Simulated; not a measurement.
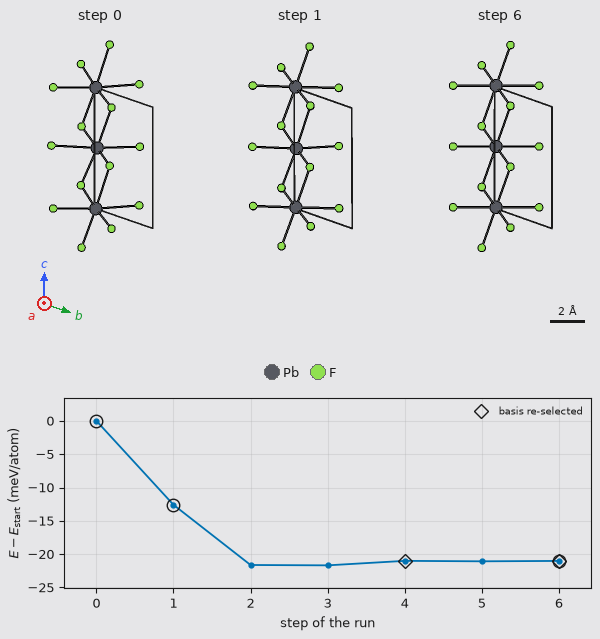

Frames of a relaxation of crystalline PbF2 (built on the database structure type), marked on the history of the run. The picture is a ball-and-stick view of the cell of the calculation, reduced to other axes, seen along the a axis. Lengths and directions refer to the drawn axes.

Case: shaken.

The calculation used DFT, PBEsol, plane waves, PAW. Set-up: plane-wave cutoff 420 eV; k-point mesh 6 × 6 × 6; occupations fermi dirac; smearing width 0.05 eV; no spin polarisation; cell and atoms relaxed; force threshold 0.01 eV/Å; at most 120 steps.

> What happens along the run?

The atom that moves furthest relative to the cell is an F atom (0.15 Å along [2 1 −1]). By element the largest moves are F 0.15 Å, Pb 0.11 Å. The volume changes by −1.6 %, with a 4.191 → 4.171 Å (−0.5 %), b 4.218 → 4.171 Å (−1.1 %), c 7.190 → 7.223 Å (+0.5 %), α 106.4° → 106.8°, β 90.2° → 90.0°, γ 119.7° → 120.0°. Among the contacts that change: F–Pb 2.343 → 2.554 Å, F–Pb 2.733 → 2.554 Å, F–Pb 2.420 → 2.554 Å, F–Pb 2.677 → 2.554 Å. Among the angles between lasting bonds that change: F–Pb–F 173.5° → 180.0°, F–Pb–F 76.2° → 70.5°, F–Pb–F 115.1° → 109.5°. The space group (tolerance 0.01 Å) goes from P1 (No. 1) to Fm-3m (No. 225). After 4 accepted moves (6 points after the start) the energy has fallen by 21.0 meV per atom. Largest force component: 0.44 eV/Å at the start, 0.00018 eV/Å at the end. Pressure: −0.33 GPa at the start and −0.01 GPa at the end. The SCF was repeated twice at an unchanged geometry on a basis and grid sized afresh for the cell, which shifted the energy by 0.7 meV per atom at most. The run took 64 s on 2 threads of Intel(R) Xeon(R) 6975P-C (Granite Rapids) (shared host), peak memory 0.65 GiB. Energy changes below include the shifts from bases selected anew. From step 0 to 1: an F atom moves most (0.19 Å), volume −2.7 %, energy −12.6 meV per atom. From step 1 to 6: a Pb atom moves most (0.11 Å), volume +1.1 %, energy −8.4 meV per atom.

```json
{"step": "0", "E − E(0), meV/atom": "0.00", "largest force component, eV/Å": "0.4414", "pressure, GPa": "-0.33", "volume, Å³/atom": "17.388", "note": ""}
{"step": "1", "E − E(0), meV/atom": "-12.60", "largest force component, eV/Å": "0.3470", "pressure, GPa": "1.41", "volume, Å³/atom": "16.912", "note": ""}
{"step": "2", "E − E(0), meV/atom": "-21.63", "largest force component, eV/Å": "0.0064", "pressure, GPa": "-0.04", "volume, Å³/atom": "17.130", "note": ""}
{"step": "3", "E − E(0), meV/atom": "-21.68", "largest force component, eV/Å": "0.0004", "pressure, GPa": "0.00", "volume, Å³/atom": "17.122", "note": ""}
{"step": "4", "E − E(0), meV/atom": "-21.01", "largest force component, eV/Å": "0.0004", "pressure, GPa": "-0.09", "volume, Å³/atom": "17.122", "note": "same geometry, new basis"}
{"step": "5", "E − E(0), meV/atom": "-21.07", "largest force component, eV/Å": "0.0002", "pressure, GPa": "-0.01", "volume, Å³/atom": "17.104", "note": ""}
{"step": "6", "E − E(0), meV/atom": "-21.02", "largest force component, eV/Å": "0.0002", "pressure, GPa": "-0.01", "volume, Å³/atom": "17.104", "note": "same geometry, new basis"}
```
